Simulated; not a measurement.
System: TiAl₃, space group I4/mmm (No. 139), 4 atoms in the primitive cell.

```cif
data_structure
_symmetry_space_group_name_H-M 'P 1'
_symmetry_Int_Tables_number 1
_cell_length_a 5.0625
_cell_length_b 5.0625
_cell_length_c 5.0625
_cell_angle_alpha 135.642
_cell_angle_beta 135.642
_cell_angle_gamma 64.535
_cell_volume 62.54
loop_
_atom_site_label
_atom_site_type_symbol
_atom_site_fract_x
_atom_site_fract_y
_atom_site_fract_z
_atom_site_occupancy
Ti1 Ti 0.00000 0.00000 0.00000 1
Al1 Al 0.25000 0.75000 0.50000 1
Al2 Al 0.75000 0.25000 0.50000 1
Al3 Al 0.50000 0.50000 0.00000 1
```

Computed with an electronic-structure code: PBE, built-in PAW, no spin polarisation, no spin-orbit coupling, 6×6×6 k mesh, 420 eV cutoff, Fermi-Dirac smearing of 0.05 eV.

Predict the main features of the band structure. The path is Γ–X–Y–Σ–Γ–Z–Σ1–N–P–Y1–Z|X–P.

A metal: 3 bands cross the Fermi level along this path. Bands cross the Fermi level on Γ–X, Y–Σ, Σ–Γ, Z–Σ1, N–P and Y1–Z, and not on X–Y, Γ–Z, Σ1–N, P–Y1 and X–P. At Γ the nearest levels lie 1.24 eV below and 0.81 eV above the Fermi level.

The k mesh is coarse (spacing up to 0.39 Å⁻¹), so the values aren't converged. The cell comes from a database of computed structures, and whether it is the stable form of this composition wasn't checked. In reduced coordinates of the cell that was run, X is (0, 0, 0.5), Y is (−0.1, 0.1, 0.5), Σ is (−0.3, 0.3, 0.3), Z is (0.5, 0.5, −0.5), Σ1 is (0.3, 0.7, −0.3), N is (0, 0.5, 0), P is (0.25, 0.25, 0.25) and Y1 is (0.5, 0.5, −0.1).

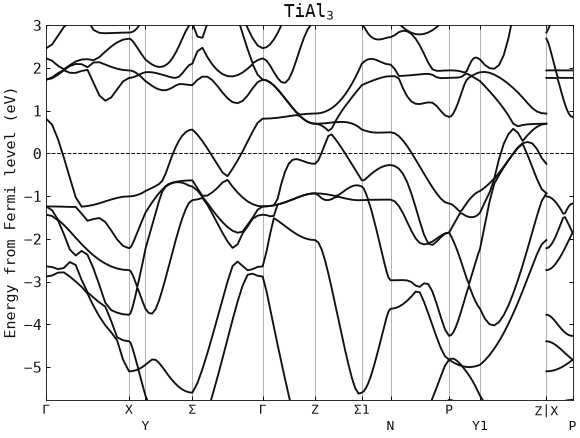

Band structure. Energies are counted from the Fermi level.

The PBE band structure behind this (4 atoms in its input) took 4 s of wall time on 2 threads of Arm Neoverse V1, with a peak memory of 0.36 GiB. Command: `dft run input.yaml --threads 2 --pin off --max-ram 5632MiB --backend cpu --events-out ev --progress --plain --runs-dir out`. The host was shared, and the program was a development build.
